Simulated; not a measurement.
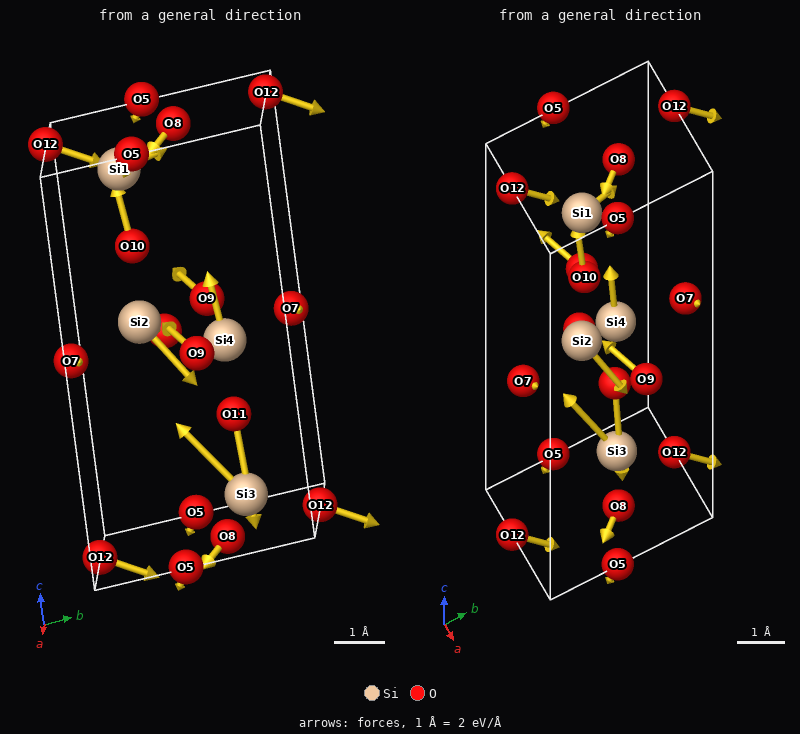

Spheres-only representation of a periodic structure, projected from two general directions. One simulation cell is outlined, and atoms on its boundary appear in each equivalent place. The arrows are the computed forces on the atoms.

System: SiO₂. The numbers come from DFT r2SCAN, scalar-relativistic, plane waves, PAW, using wavefunction cutoff 500 eV, k-mesh 6×6×4, Gaussian smearing of 0.05 eV, no spin polarisation.

Do the forces show a relaxed structure?

Answer. No. The atoms still feel forces of up to about 4.2 eV/Å, far above a usual threshold of 0.01 to 0.03 eV/Å.

Where does the largest force act?

Answer. O11, about 4.2 eV/Å.

The model was built from a structure listed in the Materials Project. The cell was then strained or its atoms displaced on purpose. The program was used for an electronic-structure calculation on it.

Timing: the r2SCAN single point behind this (12 atoms in its input) took 51 s on 2 threads of Arm Neoverse V2, with a peak memory of 1.1 GiB. The host was shared, and the program was a development build.
